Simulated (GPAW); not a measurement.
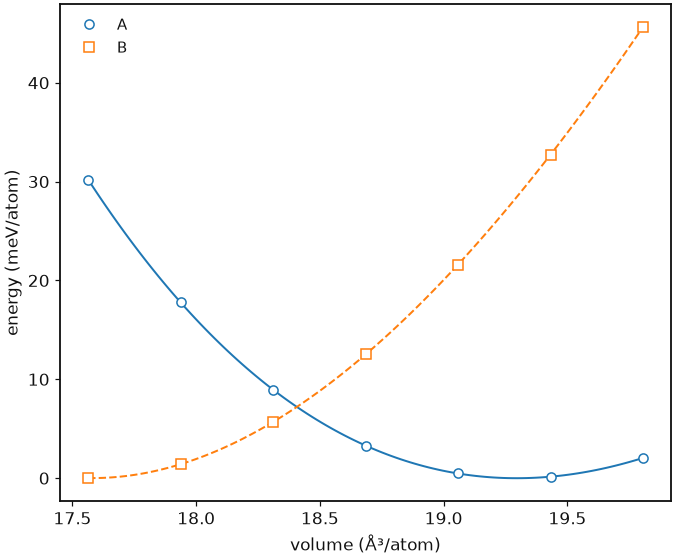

The figure compares two calculations of the energy against volume, each curve from its own zero. The first is for Ga, space group Cmcm (No. 63).

The cell holds 2 atoms.

Computed with GPAW 26.7.0: PAW DFT in plane waves, on a grid or in atomic orbitals, no spin polarisation; energies at scaled volumes of the given cell, shape and fractions fixed, counted from the fit's minimum, third-order Birch-Murnaghan fit. Level: PBE.

- k mesh: 10×10×8
- occupations: Fermi–Dirac
- smearing width: 0.05 eV
- potentials: GPAW PAW data sets (gpaw data 1.2.1)
- wave cutoff: 600 eV
- program settings: basis pw

In the second, the level changes from PBE to LDA. The second calculation uses k mesh 8×8×7.

Q: Which of A and B is the second calculation, and what did the change do?

A: B. The equilibrium volume falls from 19.30 to 17.58 Å³/atom (−8.9 %) and the bulk modulus rises from 51.3 to 64.7 GPa (+26 %). As usual, the local density approximation binds more tightly than this gradient-corrected functional.

For PBE, limits of the calculation: the atomic fractions, and in a volume scan the shape, are frozen while scaling, which makes layered, chain and framework solids too stiff.

For LDA, limits of the calculation: the fit and the printed pressures may not fully agree, or the minimum may lie near the end of the range; the atomic fractions, and in a volume scan the shape, are frozen while scaling, which makes layered, chain and framework solids too stiff.

V0 and the bulk modulus come from third-order Birch–Murnaghan fits.

Wall time of the runs with 2 atoms in the input: LDA equation of state, 2.4 min; PBE equation of state, 4.2 min. They ran on one thread of Arm Neoverse V2. Each time covers all that its run computed. The hosts were shared with other jobs, which can slow a run.
